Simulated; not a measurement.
**CaF2 (Fm-3m): phonon calculation by finite displacements from a Python script**

How does CaF2 (Fm-3m) vibrate, and is it dynamically stable? A script is to give a phonon calculation by finite displacements; the system is CaF2 (Fm-3m).

Program: an electronic-structure code, driven from Python. Level of theory: DFT PBE, plane waves, PAW. These are calculated values, not measurements.

### Step 1. Starting point

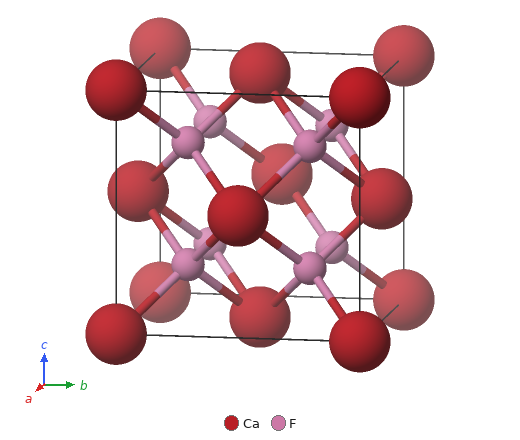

The structure that the script starts from, seen slightly off an axis (calcium red, fluorine pink). The cell is the conventional one. Atoms on cell faces are repeated.

Input file POSCAR:

```text
CaF2
1.0
   0.00000000    2.73100000    2.73100000
   2.73100000    0.00000000    2.73100000
   2.73100000    2.73100000    0.00000000
Ca F
1 2
Direct
   0.00000000    0.00000000    0.00000000
   0.25000000    0.25000000    0.25000000
   0.75000000    0.75000000    0.75000000
```

### Step 2. The code

The input, phonons.py:

```python
from pathlib import Path
import warnings

import dft as az
from ase.io import read
import numpy as np

params = {
    "filling": "fixed",
    "kgrid": (6, 6, 6),
}

warnings.simplefilter("ignore", az.DeckWarning)

atoms = read("POSCAR", format="vasp")
structure = az.Crystal.from_ase(atoms)

model = (
    structure.calculation()
    .functional(az.Functional.PBE)
    .occupations(params["filling"])
    .kpoints(*params["kgrid"])
    .phonons("fd", supercell=1)
)
result = model.run(threads=1, runs_dir="out")
folder = Path(result.output_folder) / "results"
ph = result.phonons

for mode, w in enumerate(ph.gamma_omega_inv_cm, start=1):
    print(f"Gamma mode {mode:2d}: {w:8.1f} 1/cm  {w / 33.35641:7.3f} THz")
print(f"{ph.n_members} displaced supercells, sum-rule residual {ph.asr_residual_pre_ev_ang2:.1e} eV/A^2")
optical = np.sort(ph.gamma_omega_inv_cm)
print("imaginary modes at Gamma:", int((optical < -10).sum()), "- highest mode", round(float(optical[-1]), 1), "1/cm")
```

### Step 3. The input behind the calls

The engine receives this input:

```yaml
crystal:
  lattice:
    - [0.0, 2.731, 2.731]
    - [2.731, 0.0, 2.731]
    - [2.731, 2.731, 0.0]
  atoms:
    - { symbol: Ca, position: [0.0, 0.0, 0.0] }
    - { symbol: F, position: [0.25, 0.25, 0.25] }
    - { symbol: F, position: [0.75, 0.75, 0.75] }
kpoints:
  mp_grid:
    grid: [6, 6, 6]
hamiltonian:
  xc: pbe
scf:
  occupations:
    method: fixed
phonons:
  method: fd
  supercell: [1, 1, 1]
```

### Step 4. Running it

Launch:

```bash
python phonons.py
```

Log:

```text
Gamma mode  1:      0.0 1/cm    0.000 THz
Gamma mode  2:      0.0 1/cm    0.000 THz
Gamma mode  3:      0.0 1/cm    0.000 THz
Gamma mode  4:    245.9 1/cm    7.372 THz
Gamma mode  5:    245.9 1/cm    7.372 THz
Gamma mode  6:    245.9 1/cm    7.372 THz
Gamma mode  7:    318.7 1/cm    9.554 THz
Gamma mode  8:    318.7 1/cm    9.554 THz
Gamma mode  9:    318.7 1/cm    9.554 THz
2 displaced supercells, sum-rule residual 1.4e-04 eV/A^2
imaginary modes at Gamma: 0 - highest mode 318.7 1/cm
```

It took 5.9 s on 1 thread of Arm Neoverse V2, shared host; peak memory 0.44 GiB.

### Step 5. The run's own record

From the engine's report, whether the script printed it or not:

```tsv
item	value
SCF cycles in all	25
k-points solved	16
plane waves	821
bands	16
valence electrons	24
free energy (eV)	-3439.80346
Fermi level (eV)	3.326
lowest empty less highest filled level on the mesh, by band count (eV)	7.301
```

### Step 6. The modes

Frequencies in cm⁻¹ (negative: imaginary):

| q | frequencies |
| --- | --- |
| 0.000 0.000 0.000 | 0 0 0 246 246 246 319 319 319 |

### Step 7. Outcome

| quantity | value |
| --- | --- |
| free energy | -3439.8035 eV (-1146.6012 eV/atom) |
| gap on the mesh | 7.30 eV |
| largest force | 0.000 eV/Å |
| highest frequency | 319 cm⁻¹ |
| imaginary modes at these points | none |

In words: The long-range field of a polar crystal is left out, so longitudinal optical modes near Γ lie too low. No mode at these points is imaginary. Only Γ is listed, so instabilities elsewhere in the zone are not shown. The highest lies at 319 cm⁻¹ (9.6 THz). On the mesh the gap is 7.30 eV; the true edges may lie between its points. Semilocal functionals usually give gaps below the measured ones. All forces vanish by symmetry. The cell isn't relaxed first, so the values belong to this volume. No non-analytic term is added, so at the zone centre the longitudinal optical modes of a polar crystal aren't split off. The structure is taken as given and the supercell is small; imaginary modes can come from an unrelaxed or unstable start.
